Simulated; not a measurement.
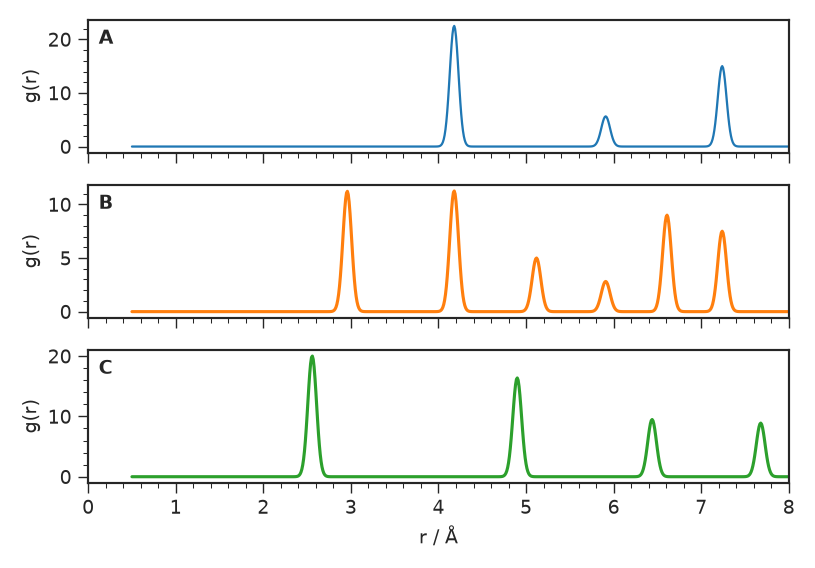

Element-resolved g(r), computed from the atomic positions of Ga2Pt, each distance broadened by a Gaussian of σ = 0.05 Å. Basis of the simulation: a calculation's input that goes back to an entry of the Crystallography Open Database (an earlier step may have relaxed or displaced it).

Space group Fm-3m (No. 225). a = 5.911 Å, b = 5.911 Å, c = 5.911 Å, α = 90.00°, β = 90.00°, γ = 90.00°
```json
{"atom": "Ga", "site": "8c", "symmetry": "-43m", "x": "0.2500", "y": "0.7500", "z": "0.7500"}
{"atom": "Pt", "site": "4a", "symmetry": "m-3m", "x": "0.0000", "y": "0.0000", "z": "0.0000"}
```

**Which pair of elements belongs to which panel?**

panel A is Pt–Pt (first distance 4.18 Å); panel B is Ga–Ga (first distance 2.96 Å); panel C is Ga–Pt (first distance 2.56 Å).

**Tabulate the first and second shells, merging distances less than 0.12 Å apart and averaging over sites.**

```csv
pair,first shell (Å),neighbours in it,second shell (Å),neighbours in the second
Pt–Pt,4.18,12 Pt per Pt,5.91,6
Ga–Ga,2.96,6 Ga per Ga,4.18,12
Ga–Pt,2.56,4 Pt per Ga,4.90,12
```

The calculation behind this (3 atoms in its input) needed 1.7 min (wall time) on one thread (processor not recorded). The program was a development build.
